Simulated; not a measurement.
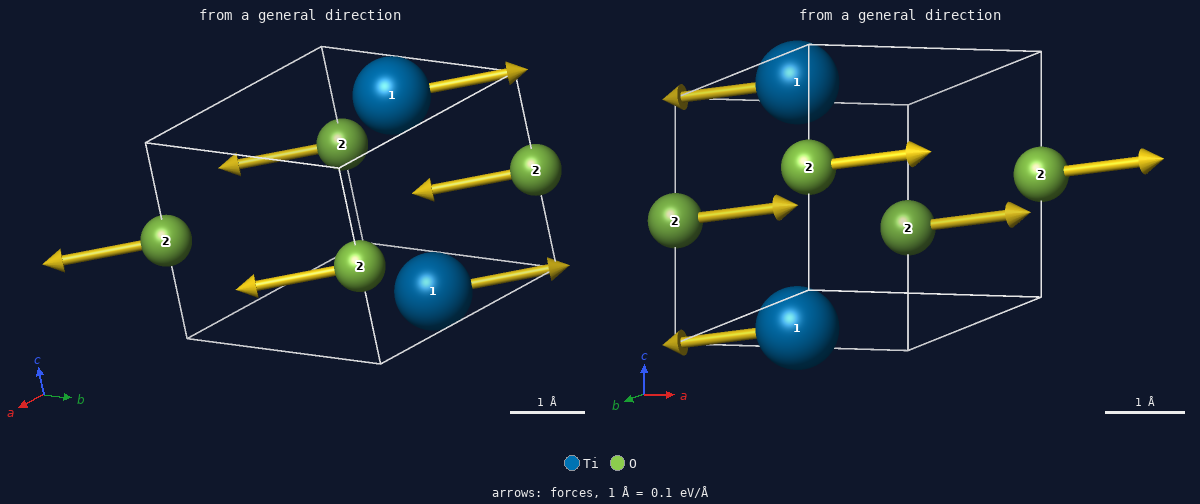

A spheres-only rendering, viewed from two general directions. One cell (the run's own, in a reduced setting) is outlined, and atoms on its boundary appear in each equivalent place. The arrows are the computed forces on the atoms.

System: TiO. Setup: DFT r2SCAN, scalar-relativistic, plane waves, PAW; a cutoff energy of 500 eV, k-points about 0.21 Å⁻¹ apart, Gaussian smearing of 0.03 eV, no spin polarisation.

Are the atoms in equilibrium?

Answer. No. The atoms still feel forces of up to about 0.14 eV/Å, above a usual threshold of 0.01 to 0.03 eV/Å.

Which atom has the biggest force on it?

Answer. Ti1 and O2, about 0.14 eV/Å.

The model was built from a structure as deposited in the Crystallography Open Database. The cell was then strained or its atoms displaced on purpose. It was run through an electronic-structure code as a DFT input.

The r2SCAN single point behind this (2 atoms in its input) took 32 s (wall time) on one thread of Intel Xeon at 2.5 GHz (Skylake/Cascade Lake), with a peak memory of 0.5 GiB. The host was shared, and the program was a development build.
